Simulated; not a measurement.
Single-point calculation, with input and output: LiAl$_{32}$ (part 2 of 3)

LiAl$_{32}$ (slab, 33 atoms in the cell); DFT LDA, scalar-relativistic, plane waves, PAW, PAW set soft_1, spin-polarised; cutoff 420 eV, 6×6×1 k-mesh, Gaussian smearing of 0.1 eV, collinear spins. The structure derives from a Materials Project entry.

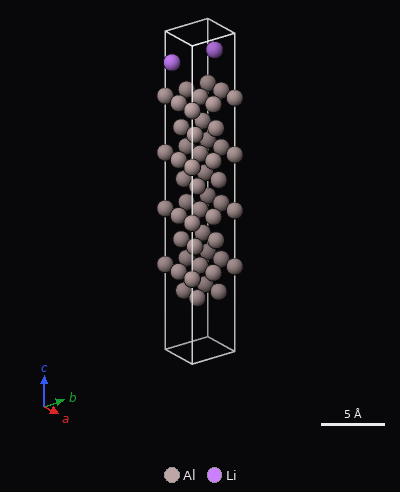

*The structure as given in the input (spheres-only view of the cell of the calculation, with the vacuum cut short, seen slightly off an axis). An atom can appear more than once, as a periodic image.*

```
WARN: the starting moments were not kept: the SCF closed with an absolute magnetisation of 1.3e-4 μB, where they sum to 1 μB in size (1 site). That is at most 0.1 of that sum. Measured as dr2_m measures the in/out step, that magnetisation stands 2.1e-10 eV from none, at or under the dr2_threshold of 1.0e-7 eV: it is no larger than a step whose dr2_m would equal this threshold. The system may hold no moment; this SCF shows only that its start led to no more than that. To try another start: raise the starting moments (crystal.atoms[].spin, magnetization.per_species, magnetization.initial_magnetization, or on a non-collinear deck that types none of these the spinor_matrix: blocks that start its atoms; where the total moment is fixed, keep their sum and leave initial_magnetization as it is; typed ones take the place of any that the run laid by itself, positive ones on a crystal's lanthanoids without a Hubbard term where scf.initial_density.shell_occupations: [] is typed) or, if the notice of its spin-set hold's release reads "site moments contracting" or "site moments show no strong build", lengthen the hold (scf.mixing.spin_hold: { on: { confirm: 4 } }). Each may lead to a state that holds a moment. A second SCF, from the converged charge density, with the starting moments and any scf.initial_density.shell_occupations laid on it anew, would have followed, and was not run: the deck does not ask for one (magnetization.retry_lost_moments is false, the default). To let it run, set magnetization.retry_lost_moments: true and run the deck again, where that key's refused combinations let it; where memory then withholds it, that run's warning says so.
WARN: The output density's exchange-correlation potential varies sharply where the density is thin. Do not read a vacuum level from v_tot or v_xc, or from such a field of the output density. On a cell that repeats whose density bears no net charge and no dipole along the vacuum's axis use v_es (v_loc + v_h of the components); under efield.dipole_correction with no amplitude use v_es + v_field, which holds any external_charges[].barrier, or the levels of the report's work_function block, which leave it out; under a non-zero efield.amplitude the vacuum is tilted and has no level; on a cell that repeats and bears such a dipole with no correction it is tilted too, and efield.dipole_correction with no amplitude gives each side of its ramp a level where efield: is served; in a cell that repeats whose density bears a net charge (total_charge, or a fill off its count) it is curved and has none; of a slab under crystal.periodic whose density bears no net charge use v_es, which has a level on each side, short of where the two are joined; of another it falls or rises all the way out and has none; of a slab beside external_charges read slab_vacuum_level instead, which it has where they leave it neutral. The grid or the basis barely resolves most such structure, and the values can differ between equally converged runs; as a rule a tighter scf.convergence.dr2_threshold does not remove it. Where the density itself ripples (under the LDA too) a higher basis.ecutwfc lessens it. The files hold the spikes' plane waves up to the density's cutoff. Files: v_tot_of_output_density and the like, and their columns of v_z.tsv (output.write_potential); v_xc_of_output_density and the like, and their columns of v_comp_z.tsv (output.write_potential_components). Measured: with its Gaussian average of σ = 0.25 Å subtracted twice, the exchange-correlation potential is over 0.1 eV at 544 of the grid points where the equally averaged density (valence and model cores) is under 1e-3 e/Å³, and 0.196 eV at the most among them, at an averaged density of 8.3e-6 e/Å³. The input density's (outcome.potential() and, of a run that writes arrays, v_tot and v_xc) is over 0.1 eV, so measured, at 544 points of its own thin density, 0.196 eV at the most. See output.write_potential in the manual, Limitations
SCF converged after 28 iterations
Magnetization: 0.0001 μB (49.5001 up, 49.4999 down)
Absolute magnetization: 0.0001 μB (∫|ρ↑−ρ↓|, with the PAW one-centre terms)
Spin contamination: 0.0000 ħ² per cell (⟨S²⟩ above its minimum at these occupations)
Per-site moments (μB) at R_I (Å): [(7.366906133332395e-7, 1.1609208734268748), (8.505795376699826e-7, 1.1609208734268748), (7.366906133245107e-7, 1.1609208734268748), (7.503754443284504e-7, 1.1609208734268748), (6.759678518582423e-7, 1.160920873426875), (6.005725761807206e-7, 1.160920873426875), (6.759678518619424e-7, 1.160920873426875), (6.366929566645684e-7, 1.160920873426875), (5.966306549345811e-7, 1.1609208734268746), (5.849180941855598e-7, 1.160920873426875), (6.263127030909745e-7, 1.1609208734268746), (5.849180941757914e-7, 1.160920873426875), (6.212721303768055e-7, 1.158200675659457), (6.385644419229941e-7, 1.158200675659457), (6.212721303648786e-7, 1.158200675659457), (6.803629478925347e-7, 1.158200675659457), (6.348613722307052e-7, 1.158200675659457), (6.493408959020981e-7, 1.158200675659457), (6.348613722349657e-7, 1.158200675659457), (6.363663407098927e-7, 1.158200675659457), (6.300723922086076e-7, 1.160920873426875), (5.793148797093309e-7, 1.160920873426875), (6.30072392208452e-7, 1.160920873426875), (6.445546354272717e-7, 1.160920873426875), (8.054132958311705e-7, 1.1609208734268746), (8.272000551356054e-7, 1.160920873426875), (7.934391827755956e-7, 1.1609208734268746), (8.272000551350105e-7, 1.160920873426875), (8.288281684343253e-7, 1.160920873426875), (6.956957961909022e-7, 1.160920873426875), (8.288281684263687e-7, 1.160920873426875), (7.259964184518676e-7, 1.160920873426875), (2.0789237201132112e-5, 1.3855731062417929)]
Free energy (F): -16609.614310 eV
Harris-Foulkes:  -16609.614310 eV  (|F-HF|=2.18e-11)
Internal energy: -16609.554758 eV  (E = F + TS)
E sigma→0 (E₀):  -16609.584534 eV
Entropy (-TS):   -0.059553 eV (-1.805 meV/atom)
Fermi energy:    3.200054 eV
Dipole field:    D = 0.052113 V/Å  (p = 0.262642 e·Å, saw-weighted, corrected)
Work function:   Φ+ = 2.5119 eV   Φ− = 4.2444 eV
Levels:          The Fermi level and band energies are counted from a zero that moves with the ramp; work functions are not
Vacuum region:   at the solve's end the planar-averaged density reaches 2.07e-5 e/Å³ inside the ramp window [0.8604, 0.9606] (bound 1e-5 e/Å³)
--- Per-component energies (eV) ---
  E_band       = -197.256165
  E_kinetic    = 738.176659
  E_local      = -31192.596285  (includes V_loc(G=0)·N_el)
  E_nonlocal   = 325.038382
  E_hartree    = 15508.123230
  E_xc         = -1202.710883
  E_vxc        = -951.144417  (∫ρ·V_xc dr)
  E_paw        = -14268.803132  (= ΣΔE_a)
  E_vpaw       = -139.233192  (= ΣTr[D̂ρ^β])
  E_aug_tail   = 0.000106  (compensation charges beyond the density's cutoff)
  E_efield     = 0.006844  (sawtooth field / dipole correction)
  E_vefield    = 6.256896  (∫n·V_field dr)
  E_ewald      = 13481.427391
  E_core_change = 1.782931  (= ΣΔE_core)
  E_smearing   = -0.059553  (= −TS)
  E_closure    = 0.000000  (closes the sum)
  Σ components = -16609.614310   (vs F -16609.614310, Δ=0.00e0)
--- Forces (eV/Å), atoms counted from 1 ---
  atom   1  Al    -0.00708356     0.00811523    -0.01325415
  atom   2  Al     0.00000000    -0.01211784    -0.00961701
  atom   3  Al     0.00708356     0.00811523    -0.01325415
  atom   4  Al     0.00000000    -0.00413591    -0.01462201
  atom   5  Al    -0.01222737    -0.00003804     0.01897260
  atom   6  Al     0.00000000    -0.00670453     0.01531008
  atom   7  Al     0.01222737    -0.00003804     0.01897260
  atom   8  Al    -0.00000000     0.00688269     0.01634789
  atom   9  Al    -0.00000000     0.00856106     0.00569009
  atom  10  Al     0.00307926    -0.00636078     0.00325545
  atom  11  Al    -0.00000000     0.00459697     0.00220367
  atom  12  Al    -0.00307926    -0.00636078     0.00325545
  atom  13  Al    -0.00337434    -0.00121975     0.01073294
  atom  14  Al     0.00000000    -0.00059947     0.01640572
  atom  15  Al     0.00337434    -0.00121975     0.01073294
  atom  16  Al    -0.00000000     0.00271930     0.01525038
  atom  17  Al     0.00355772     0.00091330     0.01573517
  atom  18  Al    -0.00000000     0.00114171     0.00394955
  atom  19  Al    -0.00355772     0.00091330     0.01573517
  atom  20  Al     0.00000000    -0.00306859     0.03168026
  atom  21  Al     0.00414437     0.00261674    -0.00872163
  atom  22  Al     0.00000000    -0.00024298    -0.00259501
  atom  23  Al    -0.00414437     0.00261674    -0.00872163
  atom  24  Al     0.00000000    -0.00484746    -0.00517302
  atom  25  Al     0.00000000    -0.00578509     0.07467337
  atom  26  Al    -0.00081201     0.00463619     0.01958038
  atom  27  Al     0.00000000    -0.00436963     0.01146387
  atom  28  Al     0.00081201     0.00463619     0.01958038
  atom  29  Al     0.01122757     0.00454186     0.16291682
  atom  30  Al    -0.00000000     0.00862475     0.09557394
  atom  31  Al    -0.01122757     0.00454186     0.16291682
  atom  32  Al     0.00000000    -0.01751757     0.09989489
  atom  33  Li    -0.00000000     0.00045321    -0.77481369
  max |Σ_I F_I| component: 5.82e-5 eV/Å
--- Band table (eV; the first three rows and the last of 26) ---
  k-point 0 ↑: bands = ["-44.9476", "-8.0170", "-7.7017", "-7.2295", "-6.5500", "-5.7316", "-4.7210", "-3.5575", "-2.1960", "-2.0025", "-2.0019", "-2.0014", "-1.9130", "-1.9123", "-1.9117", "-1.6986", "-1.6982", "-1.6975", "-1.6195", "-1.6185", "-1.6177", "-1.2565", "-1.2565", "-1.2553", "-1.1918", "-1.1896", "-1.1884", "-0.8755", "-0.6397", "-0.6393", "-0.6372", "-0.5615", "-0.5568", "-0.5536", "0.2982", "0.3008", "0.3066", "0.3796", "0.3864", "0.3877", "0.6982", "1.0932", "1.0970", "1.1021", "1.4105", "1.4272", "1.4413", "2.1391", "2.3908", "2.3956", "2.4057", "2.5444", "2.5552", "2.5702", "3.0221", "3.7052", "3.7233", "3.7382", "3.8203", "3.8433", "3.8777", "4.0759", "4.7467", "4.7887", "4.7996", "5.0815", "5.0990", "5.1264", "5.2494", "5.8544", "6.2759", "6.3463", "6.4500", "6.5781", "6.5825", "6.6302", "6.8615", "7.1801", "7.1912", "7.2589", "7.9166", "7.9791", "8.1039"]
  k-point 1 ↑: bands = ["-44.9476", "-7.8447", "-7.5297", "-7.0580", "-6.3792", "-5.5617", "-4.5521", "-3.7762", "-3.4689", "-3.3895", "-3.0112", "-2.7800", "-2.7800", "-2.4758", "-2.4754", "-2.3528", "-2.0315", "-2.0234", "-2.0208", "-1.5653", "-1.3800", "-1.3788", "-0.8223", "-0.8220", "-0.7169", "-0.6675", "-0.6662", "-0.6134", "-0.4804", "-0.4776", "-0.1702", "-0.1660", "0.1239", "0.2166", "0.5434", "0.5441", "0.6853", "0.6854", "0.8317", "0.8654", "0.9939", "1.3163", "1.3169", "1.5477", "1.6814", "1.6821", "2.0077", "2.3014", "2.4751", "2.4757", "2.5418", "3.0257", "3.0318", "3.1766", "3.1993", "3.4069", "3.5316", "3.5367", "4.1097", "4.1313", "4.2277", "4.4925", "4.7994", "4.8306", "4.8460", "5.3815", "5.5844", "5.6496", "5.8287", "5.9895", "6.0677", "6.0753", "6.1433", "6.5974", "6.7235", "6.8580", "6.9638", "6.9782", "7.0299", "7.0976", "7.2554", "7.4206", "7.4997"]
  k-point 2 ↑: bands = ["-44.9476", "-7.3292", "-7.0151", "-6.5449", "-5.8682", "-5.2868", "-5.0533", "-4.9764", "-4.5128", "-4.0467", "-3.8449", "-3.2764", "-3.2763", "-3.0419", "-2.9704", "-2.9700", "-2.8871", "-2.5151", "-2.5141", "-2.0506", "-1.8601", "-1.8588", "-1.5263", "-1.0781", "-1.0761", "-0.9121", "-0.2346", "-0.1343", "-0.1331", "0.4059", "0.6044", "0.6050", "0.6848", "0.6887", "1.3124", "1.3203", "1.3470", "1.4745", "1.4752", "1.6646", "2.0195", "2.0198", "2.4503", "2.4534", "2.5561", "2.7725", "2.8819", "2.9760", "2.9773", "3.2030", "3.6116", "3.6366", "3.6406", "3.6671", "3.8146", "3.8172", "4.0997", "4.4233", "4.4262", "4.5496", "4.5582", "4.6658", "4.7436", "4.8479", "4.9783", "5.0673", "5.2702", "5.2860", "5.5618", "5.5668", "5.6066", "5.7542", "5.8961", "6.0183", "6.1148", "6.4062", "6.4469", "6.4845", "6.6334", "6.7210", "6.8695", "6.9404", "6.9433"]
  k-point 12 ↓: bands = ["-44.9476", "-6.8156", "-6.5024", "-6.0339", "-5.7944", "-5.4831", "-5.3593", "-5.0178", "-4.7811", "-4.5471", "-4.4716", "-4.3475", "-4.0097", "-3.5468", "-3.5378", "-3.3443", "-2.5485", "-2.5414", "-2.3873", "-1.7911", "-1.5582", "-1.4897", "-1.3988", "-1.0446", "-1.0282", "-0.4274", "-0.4110", "-0.0546", "0.1464", "0.2481", "0.2819", "0.4870", "0.7760", "0.8765", "1.2025", "1.4650", "1.6313", "1.8141", "2.0352", "2.0852", "2.1338", "2.3436", "2.6957", "2.7631", "2.8371", "3.0272", "3.2289", "3.3484", "3.4471", "3.6418", "3.6530", "3.8765", "4.0437", "4.0598", "4.0854", "4.1731", "4.4522", "4.5065", "4.6188", "4.7240", "4.8004", "4.9055", "5.0004", "5.0774", "5.1822", "5.2242", "5.3005", "5.4816", "5.5148", "5.5940", "5.6511", "6.0248", "6.0750", "6.1668", "6.2559", "6.3931", "6.4546", "6.5226", "6.6282", "6.7668", "6.8640", "7.0940", "7.1335"]
--- Löwdin populations: 33 sites ---
  site symbol       q [e]    m [muB]
     0     Al      2.9465     0.0000
     1     Al      2.9442     0.0000
     2     Al      2.9465     0.0000
     3     Al      2.9474     0.0000
     4     Al      2.9466     0.0000
     5     Al      2.9468     0.0000
     6     Al      2.9466     0.0000
     7     Al      2.9482     0.0000
     8     Al      2.9843     0.0000
     9     Al      2.9849     0.0000
    10     Al      2.9846     0.0000
    11     Al      2.9849     0.0000
    12     Al      2.9393     0.0000
    13     Al      2.9382     0.0000
    14     Al      2.9393     0.0000
    15     Al      2.9382     0.0000
    16     Al      2.9723     0.0000
    17     Al      2.9732     0.0000
    18     Al      2.9723     0.0000
    19     Al      2.9709     0.0000
    20     Al      2.9458     0.0000
    21     Al      2.9470     0.0000
    22     Al      2.9458     0.0000
    23     Al      2.9508     0.0000
    24     Al      2.9703     0.0000
    25     Al      2.9716     0.0000
    26     Al      2.9721     0.0000
    27     Al      2.9716     0.0000
    28     Al      3.0862     0.0000
    29     Al      3.0224     0.0000
    30     Al      3.0862     0.0000
    31     Al      3.0215     0.0000
    32     Li      2.5265     0.0001
  spilling = 0.014414 (of n_electrons = 99.000000)
```

File populations.tsv
```
# site	symbol	l	j	q_up	q_dn
# orbitals = lowdin
# n_electrons = 99.000000
# spilling = 0.014414
0	Al	0_3S	-	0.502121	0.502120
0	Al	1_3P	-	0.971146	0.971144
1	Al	0_3S	-	0.502222	0.502221
1	Al	1_3P	-	0.969861	0.969859
2	Al	0_3S	-	0.502121	0.502120
2	Al	1_3P	-	0.971146	0.971144
3	Al	0_3S	-	0.502148	0.502148
3	Al	1_3P	-	0.971537	0.971535
4	Al	0_3S	-	0.458282	0.458281
4	Al	1_3P	-	1.015006	1.015006
5	Al	0_3S	-	0.458300	0.458299
5	Al	1_3P	-	1.015123	1.015122
6	Al	0_3S	-	0.458282	0.458281
6	Al	1_3P	-	1.015006	1.015006
7	Al	0_3S	-	0.458473	0.458472
7	Al	1_3P	-	1.015613	1.015613
8	Al	0_3S	-	0.464200	0.464199
8	Al	1_3P	-	1.027954	1.027954
9	Al	0_3S	-	0.465015	0.465015
9	Al	1_3P	-	1.027435	1.027434
10	Al	0_3S	-	0.465335	0.465335
10	Al	1_3P	-	1.026954	1.026953
11	Al	0_3S	-	0.465015	0.465015
11	Al	1_3P	-	1.027435	1.027434
12	Al	0_3S	-	0.458298	0.458297
12	Al	1_3P	-	1.011349	1.011348
13	Al	0_3S	-	0.458077	0.458077
13	Al	1_3P	-	1.011039	1.011038
14	Al	0_3S	-	0.458298	0.458297
14	Al	1_3P	-	1.011349	1.011348
15	Al	0_3S	-	0.458414	0.458414
15	Al	1_3P	-	1.010670	1.010669
16	Al	0_3S	-	0.455262	0.455261
16	Al	1_3P	-	1.030892	1.030891
17	Al	0_3S	-	0.455612	0.455611
17	Al	1_3P	-	1.031009	1.031008
18	Al	0_3S	-	0.455262	0.455261
18	Al	1_3P	-	1.030892	1.030891
19	Al	0_3S	-	0.454937	0.454937
19	Al	1_3P	-	1.030525	1.030525
20	Al	0_3S	-	0.466915	0.466915
20	Al	1_3P	-	1.005967	1.005966
21	Al	0_3S	-	0.466379	0.466378
21	Al	1_3P	-	1.007143	1.007142
22	Al	0_3S	-	0.466915	0.466915
22	Al	1_3P	-	1.005967	1.005966
23	Al	0_3S	-	0.467053	0.467052
23	Al	1_3P	-	1.008351	1.008351
24	Al	0_3S	-	0.466523	0.466523
24	Al	1_3P	-	1.018644	1.018643
25	Al	0_3S	-	0.468332	0.468332
25	Al	1_3P	-	1.017462	1.017461
26	Al	0_3S	-	0.468509	0.468508
26	Al	1_3P	-	1.017532	1.017531
27	Al	0_3S	-	0.468332	0.468332
27	Al	1_3P	-	1.017462	1.017461
28	Al	0_3S	-	0.506689	0.506688
28	Al	1_3P	-	1.036412	1.036410
29	Al	0_3S	-	0.508628	0.508628
29	Al	1_3P	-	1.002592	1.002590
30	Al	0_3S	-	0.506689	0.506688
30	Al	1_3P	-	1.036412	1.036410
31	Al	0_3S	-	0.507686	0.507685
31	Al	1_3P	-	1.003066	1.003064
32	Li	0_1S	-	0.996625	0.996625
32	Li	0_2S	-	0.266665	0.266590
```

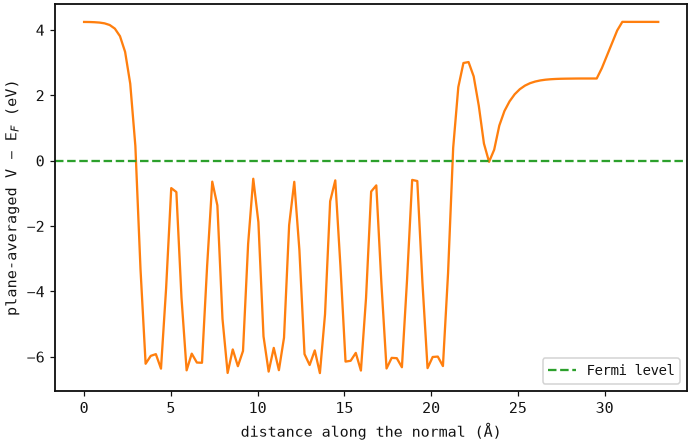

*Plane average of the electrostatic potential energy of an electron across the cell, from the Fermi level.*

The vacuum level lies 2.51 eV above the Fermi level on the upper side and 4.24 eV on the lower.

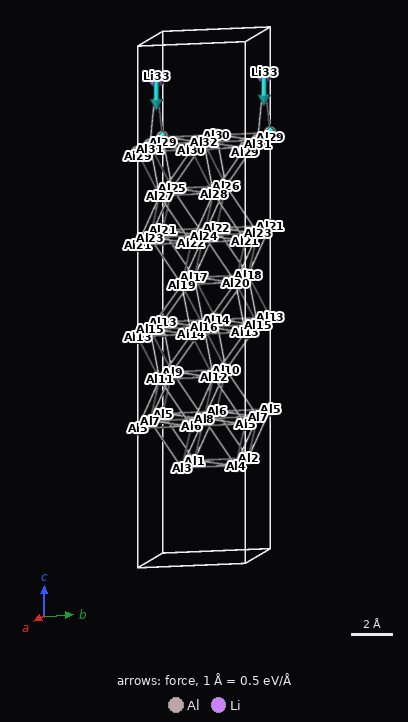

*Forces on the atoms as teal arrows (ball-and-stick view of the cell of the calculation, with the vacuum cut short, seen slightly off an axis; atoms are numbered from 1 in the order of the input); the smallest are left out.*

The largest act on Li33 (0.77 eV/Å). The geometry is not a stationary point of this energy.

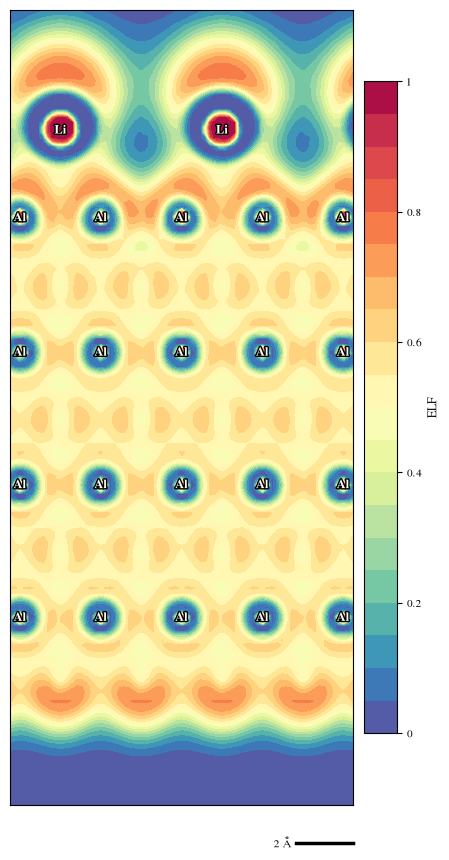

*ELF on the (010) plane of the calculation cell, a cut from vacuum to vacuum.*

The section cuts through Al and Li sites. Al–Al (2.81 Å): the ELF peaks at about 0.65 between the atoms. The strong features right at Li lie inside the PAW spheres (semicore, d or f shells) and say nothing about bonding. In a PAW calculation such maps are meaningful between the atoms, not at the nuclei.

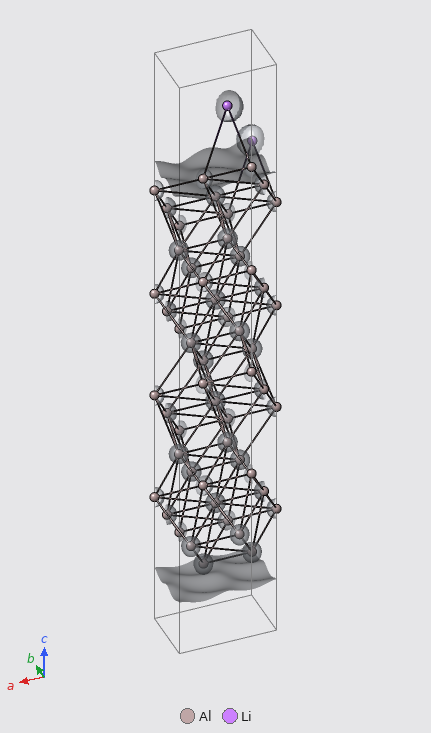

*Isosurface of the valence electron density at 0.1 e/Å³ (grey), seen at an oblique angle. Sticks mark near contacts.*

At this value the density is joined into sheets; it holds about 95 % of the electrons treated as valence (semicore included). It is pinched off along the Li–Al (3.36 Å) contacts. On the grid the lowest density along these lines, outside the cores, is 0.21 e/Å³ (Al–Al, 2.81 Å), 0.05 e/Å³ (Li–Al, 3.36 Å) and 0.2 e/Å³ (Al–Al, 2.87 Å).

Key numbers

- outcome: converged
- electrons treated: 99
- free energy: −16609.6143 eV
- work function, top face: 2.51 eV
- work function, bottom face: 4.24 eV
- Fermi energy: 3.200 eV
- gap on the k-point mesh: none (metallic)
- net moment of the cell: 0.00 μB
- integrated absolute moment: 0.00 μB
- work function (upper face): 2.51 eV
- largest force (length of the vector): 0.775 eV/Å
- wall time: 2.4 min (CPU time 4.7 min)
- peak memory: 2.1 GiB

Hardware: 2 threads of Intel Xeon 6975P-C (Granite Rapids). The host was shared, and the program was a development build.
